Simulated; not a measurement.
Input file:

```
crystal:
  lattice:
    - [2.0360825463, 1.1755328062, 12.0049082522]
    - [-2.0360825463, 1.1755328062, 12.0049082522]
    - [0.0, -2.3510656124, 12.0049082522]
  atoms:
    - { symbol: Ga, position: [0.25459297, 0.25459297, 0.25459297] }
    - { symbol: Ga, position: [0.74540703, 0.74540703, 0.74540703] }
    - { symbol: Ge, position: [0.32223687, 0.32223687, 0.32223687] }
    - { symbol: Ge, position: [0.67776313, 0.67776313, 0.67776313] }
    - { symbol: Te, position: [0.11363475, 0.11363475, 0.11363475] }
    - { symbol: Te, position: [0.88636525, 0.88636525, 0.88636525] }
kpoints:
  mp_grid: { grid: [6, 6, 6] }
hamiltonian:
  xc: pbesol
scf:
  occupations: { method: fermi_dirac, width: 0.03 }
relax:
  f_tol: 0.01
  cell: {}
  max_steps: 120
output:
  write_density: true
  write_potential: true
  elf: true
  volumetric_format: npy
```

Launched as:

```sh
dft run input.yaml --threads 2 --pin off --max-ram 2211MiB --backend cpu --events-out ev --progress --plain --runs-dir out
```

Below, planes, directions and counts refer to the conventional cell (a = 4.06 Å, b = 4.06 Å, c = 34.79 Å, α = 90.00°, β = 90.00°, γ = 120.00°).

The fields are those of the run's last geometry, not of the input's.

Space group R-3m; a structure from a database of computed crystals, not necessarily the ambient phase; started from the database structure prototype, which need not be the ambient phase.

Theory: DFT, PBEsol, plane waves, PAW.

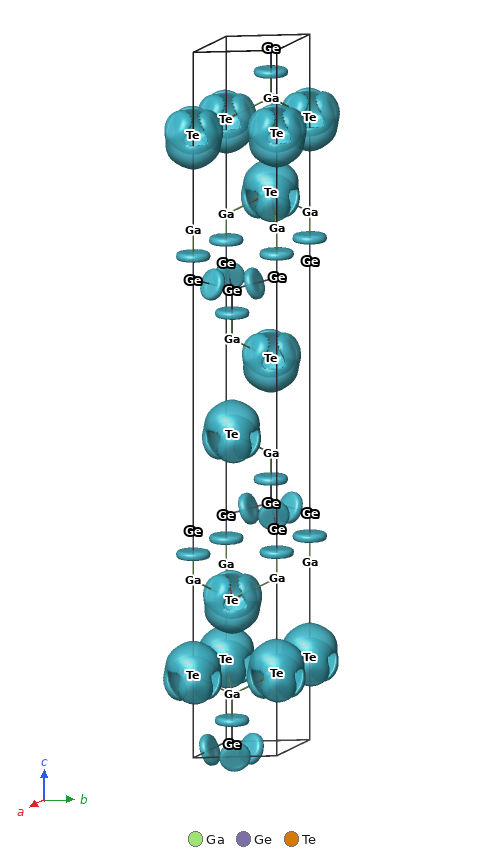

GaGeTe. Isosurface of the ELF at 0.6 (cyan), seen slightly off an axis. Only the valence region is drawn (cores and ρ < 0.01 e/Å³ removed). Sticks mark near contacts.

**Where are the electrons localised?**

The surface consists of six regions between bonded Ga–Ge atoms (shared pairs), nine regions between bonded Ge–Ge atoms (shared pairs) and six regions on Te in which the atom's valence shell and bonds are merged, counted in one cell of 18 atoms. Any copies at cell faces, edges or corners count once. Profiles from the grid: Ga–Ge (2.43 Å): the ELF peaks at about 0.75 between the atoms. Ge–Ge (2.47 Å): the ELF peaks at about 0.75 between the atoms, as expected for a shared electron pair.

Cost: the PBEsol relaxation behind this (6 atoms in its input) took 58 s of wall time on 2 threads of Arm Neoverse V1, with a peak memory of 0.62 GiB. The host was shared, and the program was a development build.
